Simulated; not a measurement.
**Ge24MoH12Cl2O2: geometry relaxation (part 3 of 3)**

Ge24MoH12Cl2O2 (slab, 41 atoms in the cell); DFT PBE+D3(BJ), scalar-relativistic, plane waves, PAW, no spin polarisation; cutoff 420 eV, 3×3×1 k-mesh, Gaussian smearing of 0.1 eV. The structure derives from an entry of the Crystallography Open Database. The input holds or restrains some coordinates. Forces given for the steps count only the free coordinates. It belongs to a series of runs on one base structure; here: 1 MoO2Cl2 a cell, donor, over a hollow H-H site.

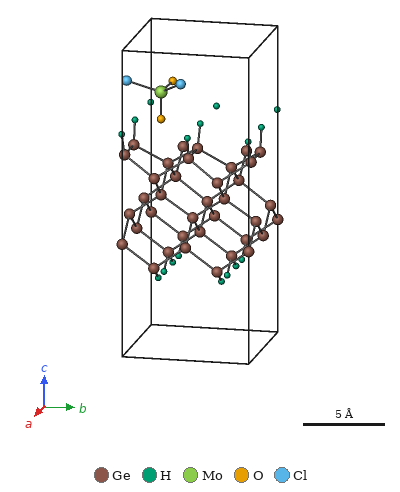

Fig. 1: The geometry at step 10 of the log (ball-and-stick view of the cell of the calculation, with the vacuum cut short, seen slightly off an axis).

Output, continued
```
  k-point 2: bands = ["-64.2712", "-38.8146", "-38.5835", "-38.2956", "-24.8572", "-24.8473", "-24.8366", "-24.8301", "-24.8282", "-24.8133", "-24.7970", "-24.7894", "-24.7797", "-24.7611", "-24.7592", "-24.7381", "-24.7180", "-24.7103", "-24.7078", "-24.7001", "-24.6987", "-24.6916", "-24.6898", "-24.6885", "-24.6857", "-24.6826", "-24.6818", "-24.6733", "-24.6679", "-24.6652", "-24.6599", "-24.6573", "-24.6571", "-24.6561", "-24.6491", "-24.6464", "-24.6411", "-24.6406", "-24.6336", "-24.6277",
      "-24.6217", "-24.6158", "-24.6127", "-24.6110", "-24.6045", "-24.5998", "-24.5980", "-24.5964", "-24.5937", "-24.5923", "-24.5787", "-24.5774", "-24.5733", "-24.5714", "-24.5683", "-24.5665", "-24.5594", "-24.5582", "-24.5552", "-24.5518", "-24.5503", "-24.5451", "-24.5444", "-24.5386", "-24.5364", "-24.5299", "-24.5276", "-24.5235", "-24.5170", "-24.5149", "-24.5143", "-24.5125", "-24.5099", "-24.5085", "-24.5035", "-24.4988", "-24.4950", "-24.4907", "-24.4871", "-24.4744",
      "-24.4705", "-24.4696", "-24.4652", "-24.4608", "-24.4596", "-24.4552", "-24.4548", "-24.4454", "-24.4354", "-24.4353", "-24.4303", "-24.4226", "-24.4064", "-24.4020", "-24.3965", "-24.3964", "-24.3929", "-24.3894", "-24.3864", "-24.3802", "-24.3784", "-24.3751", "-24.3717", "-24.3659", "-24.3585", "-24.3475", "-24.3454", "-24.3448", "-24.3445", "-24.3430", "-24.3403", "-24.3396", "-24.3330", "-24.3290", "-24.3231", "-24.3201", "-24.3138", "-24.3112", "-24.3104", "-24.3098",
      "-24.3025", "-24.3004", "-24.2992", "-24.2981", "-19.5839", "-19.3476", "-16.8900", "-16.7727", "-12.1442", "-11.5426", "-11.2641", "-10.7259", "-10.3850", "-10.3668", "-10.2019", "-9.9044", "-9.8694", "-9.7204", "-9.6708", "-9.6392", "-9.2854", "-8.3414", "-8.2371", "-7.6941", "-7.5880", "-7.5490", "-7.2244", "-7.1157", "-7.0079", "-6.9917", "-6.8334", "-6.7120", "-6.6298", "-6.5659", "-6.3438", "-5.9691", "-5.8375", "-5.2082", "-5.1067", "-4.9156",
      "-4.7631", "-4.7133", "-4.5976", "-4.4620", "-4.4202", "-4.2971", "-4.2696", "-4.1651", "-4.0669", "-3.8607", "-3.8546", "-3.4823", "-3.2373", "-3.2141", "-3.1993", "-3.1532", "-2.9360", "-2.8306", "-2.6086", "-2.5828", "-2.5514", "-2.5169", "-2.2489", "-2.2122", "-2.1172", "-2.1068", "-1.9251", "-1.7877", "-1.6493", "-1.4058", "-1.2281", "-1.1896", "-0.7774", "-0.5115", "-0.2965", "0.1971", "0.6060", "0.7279", "1.0772", "1.2570",
      "1.3818", "1.4360", "1.4717", "1.5520", "1.7841", "1.8593", "1.9886", "2.0126", "2.3043", "2.4024", "2.4800", "2.5790", "2.6753", "2.7051", "2.8484", "3.1886", "3.2431", "3.2922", "3.3443", "3.4432", "3.6089", "3.6371", "3.8278", "3.9213", "4.0266", "4.0469", "4.1850", "4.2295", "4.3499", "4.3912", "4.4646", "4.5387", "4.5682", "4.5866", "4.7192"]
  k-point 4: bands = ["-64.2712", "-38.8146", "-38.5835", "-38.2956", "-24.8589", "-24.8546", "-24.8334", "-24.8299", "-24.8265", "-24.8137", "-24.7953", "-24.7841", "-24.7787", "-24.7616", "-24.7533", "-24.7428", "-24.7151", "-24.7119", "-24.7059", "-24.7042", "-24.6990", "-24.6953", "-24.6925", "-24.6903", "-24.6887", "-24.6867", "-24.6829", "-24.6782", "-24.6778", "-24.6711", "-24.6620", "-24.6578", "-24.6531", "-24.6521", "-24.6492", "-24.6482", "-24.6362", "-24.6344", "-24.6318", "-24.6284",
      "-24.6197", "-24.6179", "-24.6133", "-24.6115", "-24.6077", "-24.6051", "-24.5942", "-24.5912", "-24.5840", "-24.5781", "-24.5773", "-24.5746", "-24.5724", "-24.5698", "-24.5658", "-24.5629", "-24.5548", "-24.5533", "-24.5506", "-24.5449", "-24.5423", "-24.5410", "-24.5393", "-24.5356", "-24.5341", "-24.5316", "-24.5301", "-24.5277", "-24.5215", "-24.5187", "-24.5161", "-24.5131", "-24.5095", "-24.5081", "-24.5057", "-24.5038", "-24.4971", "-24.4898", "-24.4886", "-24.4877",
      "-24.4776", "-24.4756", "-24.4692", "-24.4641", "-24.4619", "-24.4594", "-24.4584", "-24.4458", "-24.4389", "-24.4366", "-24.4199", "-24.4114", "-24.4084", "-24.4038", "-24.3965", "-24.3938", "-24.3923", "-24.3905", "-24.3896", "-24.3822", "-24.3793", "-24.3769", "-24.3743", "-24.3673", "-24.3647", "-24.3578", "-24.3545", "-24.3437", "-24.3432", "-24.3422", "-24.3395", "-24.3327", "-24.3316", "-24.3229", "-24.3224", "-24.3195", "-24.3128", "-24.3120", "-24.3106", "-24.3090",
      "-24.3005", "-24.2987", "-24.2946", "-24.2936", "-19.5839", "-19.3476", "-16.8843", "-16.7787", "-11.9226", "-11.3303", "-11.2798", "-11.0550", "-10.7334", "-10.5246", "-10.4651", "-10.0232", "-9.9908", "-9.6643", "-9.6331", "-9.2779", "-8.9898", "-8.4864", "-8.3087", "-7.8250", "-7.4946", "-7.2212", "-7.0835", "-7.0629", "-6.9090", "-6.7352", "-6.6688", "-6.6155", "-6.5429", "-6.3419", "-6.0101", "-5.9625", "-5.8199", "-5.1804", "-5.0887", "-4.9853",
      "-4.9113", "-4.7145", "-4.6142", "-4.4285", "-4.3408", "-4.2971", "-4.2462", "-4.2063", "-4.1039", "-3.9361", "-3.7490", "-3.6767", "-3.5167", "-3.3722", "-3.2983", "-3.1707", "-3.0942", "-3.0470", "-2.9118", "-2.7423", "-2.5965", "-2.5316", "-2.4413", "-2.4250", "-2.2232", "-2.1571", "-2.0624", "-1.9741", "-1.8467", "-1.7423", "-1.6795", "-1.6394", "-1.3870", "-1.0853", "-0.2896", "0.1792", "0.6680", "1.3289", "1.4233", "1.6344",
      "1.8951", "1.9952", "2.0850", "2.2455", "2.3018", "2.4114", "2.4442", "2.5186", "2.6474", "2.6989", "2.7545", "2.8234", "2.8933", "3.0517", "3.1150", "3.1802", "3.1908", "3.4013", "3.5665", "3.6267", "3.7539", "3.7893", "3.8695", "3.9499", "3.9806", "4.0241", "4.1448", "4.2241", "4.3686", "4.4362", "4.5736", "4.5752", "4.6395", "4.7216", "4.7711"]
--- Relaxed structure (10 steps of the walk, 10 accepted, 0 SCFs on fresh bases) ---
  F+E_penalty+E_count = -111524.21203768 eV   max|allowed force component| = 1.834e-2 eV/Å
  atoms:
    - { symbol: Ge, position: [0.5, 0.25, 0.2962470487] }
    - { symbol: Ge, position: [0.5, 0.75, 0.2962470487] }
    - { symbol: Ge, position: [0.0, 0.25, 0.2962470487] }
    - { symbol: Ge, position: [0.0, 0.75, 0.2962470487] }
    - { symbol: Ge, position: [0.5, 0.5, 0.3437636557] }
    - { symbol: Ge, position: [0.5, 0.0, 0.3437636557] }
    - { symbol: Ge, position: [0.0, 0.5, 0.3437636557] }
    - { symbol: Ge, position: [0.0, 0.0, 0.3437636557] }
    - { symbol: Ge, position: [0.75, 0.5, 0.3912802627] }
    - { symbol: Ge, position: [0.75, 0.0, 0.3912802627] }
    - { symbol: Ge, position: [0.25, 0.5, 0.3912802627] }
    - { symbol: Ge, position: [0.25, 0.0, 0.3912802627] }
    - { symbol: Ge, position: [0.7495183863994673, 0.749994567652016, 0.43577794253085056] }
    - { symbol: Ge, position: [0.7503415826274641, 0.2500051025581939, 0.43655717731850313] }
    - { symbol: Ge, position: [0.24984215605320198, 0.750041261260572, 0.44089399821687675] }
    - { symbol: Ge, position: [0.2500275214497274, 0.25001578504282035, 0.4416181820448104] }
    - { symbol: Ge, position: [-0.010953524734470853, 0.7500547362740134, 0.4860565724958872] }
    - { symbol: Ge, position: [-0.010738790807419261, 0.2502533676414567, 0.4876441125413456] }
    - { symbol: Ge, position: [0.5102901058927992, 0.7498681521651053, 0.4862595268417261] }
    - { symbol: Ge, position: [0.5110902766819883, 0.2502908468292683, 0.4874952230828874] }
    - { symbol: Ge, position: [0.9072302548011862, -0.0021756348012679635, 0.529037334440711] }
    - { symbol: Ge, position: [0.9071118817626989, 0.5025652062635221, 0.5290963075565752] }
    - { symbol: Ge, position: [0.5930436123769396, -0.001981204911508356, 0.5289077304697769] }
    - { symbol: Ge, position: [0.593069543015959, 0.5021833747915214, 0.5290859009600313] }
    - { symbol: H, position: [0.3504442541145771, 0.24999297906597598, 0.2644039458843056] }
    - { symbol: H, position: [0.3501059723740453, 0.7500200162762559, 0.26452954715971777] }
    - { symbol: H, position: [0.8473450995650997, 0.250009292875253, 0.26554993016791534] }
    - { symbol: H, position: [0.8471516709388549, 0.7500018719275411, 0.2656200045271258] }
    - { symbol: H, position: [0.652741992953955, 0.25001950484488705, 0.2655796376562427] }
    - { symbol: H, position: [0.652542459998923, 0.7500098042415053, 0.26551021748514136] }
    - { symbol: H, position: [0.14970869672126008, 0.24997772614237543, 0.2644590783882378] }
    - { symbol: H, position: [0.14956472487063116, 0.749988430866633, 0.2644141254500015] }
    - { symbol: H, position: [0.9755468283892536, -0.01027102425943901, 0.5774434180219077] }
    - { symbol: H, position: [0.9758998843410813, 0.510062631698902, 0.5774689916111997] }
    - { symbol: H, position: [0.5251074359396768, -0.008322436535054628, 0.5774128262213615] }
    - { symbol: H, position: [0.5244644481259418, 0.5080390087846299, 0.577493766201662] }
    - { symbol: Mo, position: [0.7294634902354729, 0.24517108989312855, 0.6552677269756396] }
    - { symbol: O, position: [0.5286314703346706, 0.2914861284055306, 0.6656455870455599] }
    - { symbol: O, position: [0.7564971692131988, 0.25123570146218843, 0.5991545715121002] }
    - { symbol: Cl, position: [0.7881063065792303, -0.013565622721418284, 0.6796121824507908] }
    - { symbol: Cl, position: [0.8960894860720799, 0.43804765416924596, 0.6865121293816462] }
```

Trajectory as extended XYZ (Å, eV, eV/Å), 2 of the 10 frames kept, from step=1 to step=10
```
41
Lattice="8.0601 0.0000 0.0000 0.0000 8.0601 0.0000 0.0000 0.0000 29.9863" Properties=species:S:1:pos:R:3:forces:R:3 step=1 energy=-111523.13769
Ge    4.0301    2.0150    8.8833   -0.1261  -0.0061   0.2090
Ge    4.0301    6.0451    8.8833   -0.1250   0.0050   0.2181
Ge    0.0000    2.0150    8.8833    0.1220  -0.0024   0.2064
Ge    0.0000    6.0451    8.8833    0.1192   0.0044   0.2179
Ge    4.0301    4.0301   10.3082    0.1024  -0.0157  -0.1546
Ge    4.0301    0.0000   10.3082    0.1012   0.0191  -0.1535
Ge    0.0000    4.0301   10.3082   -0.0964  -0.0184  -0.1528
Ge    0.0000    0.0000   10.3082   -0.0956   0.0168  -0.1491
Ge    6.0451    4.0301   11.7330   -0.0112   0.0299  -0.5051
Ge    6.0451    0.0000   11.7330   -0.0179  -0.0375  -0.5160
Ge    2.0150    4.0301   11.7330   -0.0057   0.0263   0.3260
Ge    2.0150    0.0000   11.7330    0.0015  -0.0243   0.3193
Ge    6.0451    6.0451   13.0805    0.0178   0.0276   0.0353
Ge    6.0451    2.0150   13.0805    0.0170  -0.0134   0.0394
Ge    2.0150    6.0451   13.2244   -0.0006   0.0229   0.0660
Ge    2.0150    2.0150   13.2244    0.0051  -0.0269   0.0215
Ge   -0.0832    6.0451   14.5982    0.1159  -0.0432  -0.1117
Ge   -0.0832    2.0150   14.5982    0.1244   0.0426  -0.2105
Ge    4.1133    6.0451   14.5982   -0.1582  -0.0148  -0.0751
Ge    4.1133    2.0150   14.5982   -0.1891   0.0154  -0.1708
Ge    7.3116    0.0000   15.8539    0.2230  -0.3588  -0.3235
Ge    7.3116    4.0301   15.8539    0.1877   0.4939  -0.4940
Ge    4.7786    0.0000   15.8539   -0.1565  -0.4204  -0.3971
Ge    4.7786    4.0301   15.8539   -0.0981   0.4883  -0.3697
H     2.8239    2.0150    7.9299   -0.0055   0.0028  -0.0034
H     2.8239    6.0451    7.9299   -0.0045  -0.0014  -0.0006
H     6.8309    2.0150    7.9616   -0.0086   0.0015  -0.0028
H     6.8309    6.0451    7.9616   -0.0063  -0.0014   0.0015
H     5.2593    2.0150    7.9616    0.0088   0.0017  -0.0030
H     5.2593    6.0451    7.9616    0.0062  -0.0021   0.0008
H     1.2062    2.0150    7.9299    0.0061   0.0006  -0.0014
H     1.2062    6.0451    7.9299    0.0050  -0.0014   0.0016
H     7.8294    0.0000   17.3199    0.1488  -0.0524  -0.2387
H     7.8294    4.0301   17.3199    0.1103   0.1968  -0.5827
H     4.2608    0.0000   17.3199   -0.0525  -0.0091   0.0144
H     4.2608    4.0301   17.3199   -0.0254   0.1319  -0.1260
Mo    5.9484    2.0442   18.5869   -0.6192  -0.0260   2.6734
O     4.3844    2.5159   19.0574    0.3141  -0.2334  -0.1759
O     6.0451    2.0150   16.8899    0.1707  -0.0095  -0.3653
Cl    6.3911   -0.0166   19.4022   -0.0721  -0.0378   0.3193
Cl    7.4566    3.5168   19.4022   -0.0322  -0.1710   0.6137
41
Lattice="8.0601 0.0000 0.0000 0.0000 8.0601 0.0000 0.0000 0.0000 29.9863" Properties=species:S:1:pos:R:3:forces:R:3 step=10 energy=-111524.21204
Ge    4.0301    2.0150    8.8833   -0.1306  -0.0003   0.2150
Ge    4.0301    6.0451    8.8833   -0.1277  -0.0001   0.2284
Ge    0.0000    2.0150    8.8833    0.1300  -0.0001   0.2170
Ge    0.0000    6.0451    8.8833    0.1233  -0.0003   0.2271
Ge    4.0301    4.0301   10.3082    0.1041  -0.0242  -0.1636
Ge    4.0301    0.0000   10.3082    0.1044   0.0258  -0.1634
Ge    0.0000    4.0301   10.3082   -0.1022  -0.0198  -0.1631
Ge    0.0000    0.0000   10.3082   -0.1022   0.0206  -0.1628
Ge    6.0451    4.0301   11.7330   -0.0005  -0.0590  -0.5007
Ge    6.0451    0.0000   11.7330   -0.0010   0.0571  -0.4995
Ge    2.0150    4.0301   11.7330   -0.0011  -0.0320   0.3840
Ge    2.0150    0.0000   11.7330   -0.0004   0.0334   0.3834
Ge    6.0412    6.0451   13.0674   -0.0008   0.0008   0.0045
Ge    6.0479    2.0151   13.0907   -0.0007   0.0008  -0.0015
Ge    2.0138    6.0454   13.2208    0.0032   0.0000   0.0020
Ge    2.0153    2.0152   13.2425    0.0006   0.0008   0.0013
Ge   -0.0883    6.0456   14.5750    0.0027  -0.0002   0.0051
Ge   -0.0866    2.0171   14.6226   -0.0023   0.0001  -0.0048
Ge    4.1130    6.0440   14.5811    0.0007   0.0000  -0.0017
Ge    4.1195    2.0174   14.6182    0.0009  -0.0006  -0.0009
Ge    7.3124   -0.0175   15.8639   -0.0001  -0.0016   0.0025
Ge    7.3115    4.0507   15.8656    0.0006   0.0020   0.0011
Ge    4.7800   -0.0160   15.8600    0.0010  -0.0043   0.0015
Ge    4.7802    4.0477   15.8653    0.0001   0.0034   0.0016
H     2.8246    2.0150    7.9285   -0.0001   0.0002   0.0000
H     2.8219    6.0453    7.9323    0.0000   0.0000  -0.0005
H     6.8297    2.0151    7.9629    0.0001   0.0001  -0.0001
H     6.8282    6.0451    7.9650    0.0003   0.0001   0.0001
H     5.2612    2.0152    7.9637    0.0002   0.0001   0.0005
H     5.2596    6.0452    7.9617    0.0002   0.0001   0.0004
H     1.2067    2.0149    7.9301    0.0000   0.0001  -0.0002
H     1.2055    6.0450    7.9288    0.0000   0.0002   0.0003
H     7.8631   -0.0828   17.3154    0.0014   0.0002  -0.0067
H     7.8659    4.1112   17.3161   -0.0008  -0.0023  -0.0045
H     4.2324   -0.0671   17.3145   -0.0025   0.0028  -0.0008
H     4.2273    4.0949   17.3169    0.0007  -0.0036  -0.0018
Mo    5.8796    1.9761   19.6490   -0.0050   0.0076   0.0183
O     4.2608    2.3494   19.9602    0.0091  -0.0070  -0.0114
O     6.0975    2.0250   17.9664   -0.0029   0.0019   0.0022
Cl    6.3523   -0.1093   20.3790    0.0019  -0.0018  -0.0062
Cl    7.2226    3.5307   20.5859   -0.0044  -0.0009  -0.0025
```

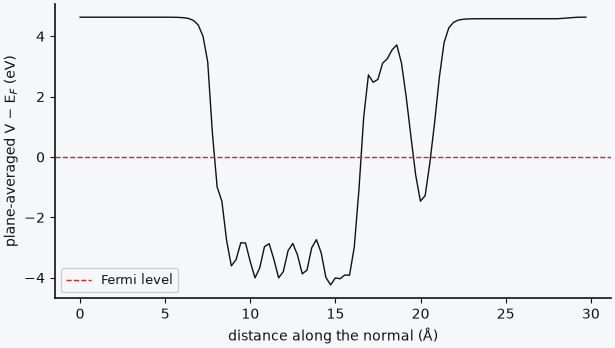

Fig. 2: Plane average of the electrostatic potential energy of an electron across the cell, from the Fermi level. The vacuum level lies 4.58 eV above the Fermi level on the upper side and 4.63 eV on the lower.

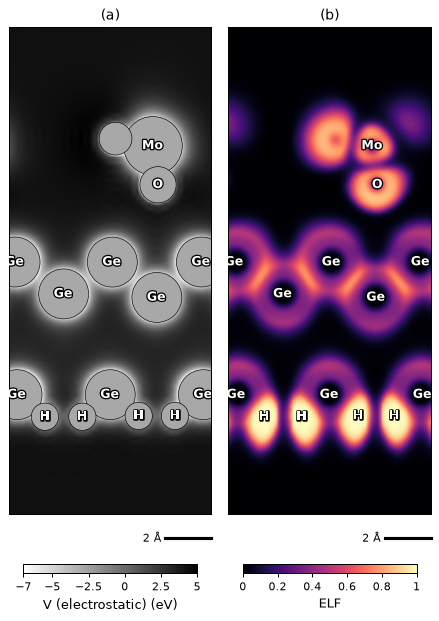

Fig. 3: (a) electrostatic potential (local pseudopotential plus Hartree) felt by an electron; (b) ELF on the (010) plane of the calculation cell, a cut from vacuum to vacuum. Grey discs, where drawn, cover atomic cores. The section cuts through Ge, H, Mo and O sites. Ge–H (1.54 Å): the ELF climbs to about 1 towards the hydrogen, as it does in any bond to H. Mo–O (1.70 Å): the ELF peaks at about 0.70 in the valence shell of O, 0.5 Å from its nucleus, and drops to about 0.40 between the two atoms. Ge–Ge (2.51 Å): the ELF peaks at about 0.80 between the atoms (a shared electron pair). The strong features right at Mo lie inside the PAW spheres (semicore, d or f shells) and say nothing about bonding. Core electrons are frozen (PAW), so the fields are smoothed inside the atomic spheres.

The PBE+D3(BJ) relaxation behind this (41 atoms in its input) took 4.1 min (wall time) on 8 threads of Intel Xeon 6975P-C (Granite Rapids), with a peak memory of 8.9 GiB. Launch command: `dft run input.yaml --threads 8 --pin off --max-ram 20480MiB --backend cpu --events-out ev --progress --plain --runs-dir out`. The host was shared with other jobs. The program was a development build.
